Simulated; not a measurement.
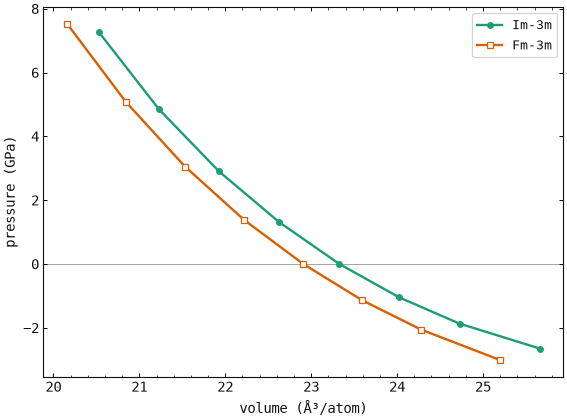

The picture above shows the pressure against volume, with one curve for each structure, for Cd.

Calculation: third-order Birch-Murnaghan fit to density functional energies at scaled volumes of the given relaxed cell, shape and atoms relaxed at each volume (as far as symmetry leaves them free); energies count from the fitted minimum; plane waves with PAW datasets, Γ-centred k mesh. Level: PBE, no spin polarisation.

- wave cutoff: 420 eV
- k mesh: 16×16×16
- occupations: Gaussian
- smearing width: 0.1 eV

> Order the curves by fitted equilibrium volume, smallest first.

Fm-3m 22.91, Im-3m 23.33 Å³/atom.

> Order the curves by fitted bulk modulus, smallest first.

Im-3m 38.9, Fm-3m 41.7 GPa.

Timing: 16 of the runs behind this took 1.7 to 12 s of wall time each (median 2.3 s), on one thread of Arm Neoverse V1 or Arm Neoverse V2. The hosts were shared, and the program was a development build.
